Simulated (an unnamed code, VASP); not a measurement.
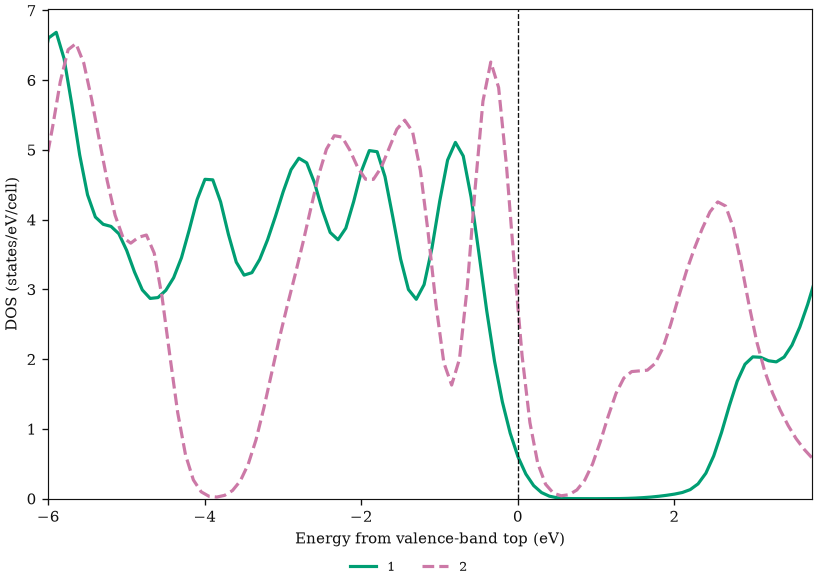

Total densities of states of CoO, space group P3m1, 4 atoms in the cell (a = 3.198 Å, c = 5.229 Å (hexagonal axes)), by two methods on the same cell. The DOS curves are built from the levels of the k mesh with Gaussians 0.55 eV wide, which also blur the band edges; ripples of that width can come from the mesh. Each is counted from its own valence-band top.

**Which curve is which? The methods: r2SCAN (unnamed-code LAPW), PBE+U (5 eV) (VASP).**

1 is PBE+U (5 eV) (VASP); 2 is r2SCAN (unnamed-code LAPW). PBE+U (5 eV) (VASP) gives a gap of 1.56 eV and r2SCAN (unnamed-code LAPW) gives a gap of 0.76 eV.

Settings. PBE+U (5 eV) (VASP): PBE with dDsC dispersion, Co d U = 5 eV, VASP PAW PBE potentials, release 64 (Co, O), collinear spin, ferrimagnetic start, no spin-orbit coupling, 10×10×5 k mesh, 520 eV cutoff, Gaussian smearing of 0.01 eV (VASP 6.6.1). r2SCAN (unnamed-code LAPW): all-electron LAPW, collinear spin, no spin-orbit coupling, 10×10×5 k mesh, Fermi-Dirac smearing of 0.05 eV (unnamed code).

Gaps are the smallest over all k points computed. The two runs differ in program as well. The cell is at 1 GPa in r2SCAN (unnamed-code LAPW) and 5 GPa in PBE+U (5 eV) (VASP). The magnetic state is the one that this start led to; another may lie lower. Most measured crystals of this composition in the Crystallography Open Database have another space group (No. 225). r2SCAN (unnamed-code LAPW): the run ends antiferromagnetic, with site moments up to 2.48 μB. LDA, GGA and most meta-GGA functionals understate gaps. PBE+U (5 eV) (VASP): the run ends antiferromagnetic, with site moments up to 2.72 μB.

How long it took:

- unnamed code: 30 s of wall time on 4 threads of an AMD EPYC 9R45 (Zen 5), started by `dft run input.yaml --threads 4 --pin off --max-ram 12288MiB --backend cpu --events-out ev --progress --plain --runs-dir out`.

Each run was timed once on a shared host, so it is rough. A time includes anything else that the run computed. The unnamed code was a development build.
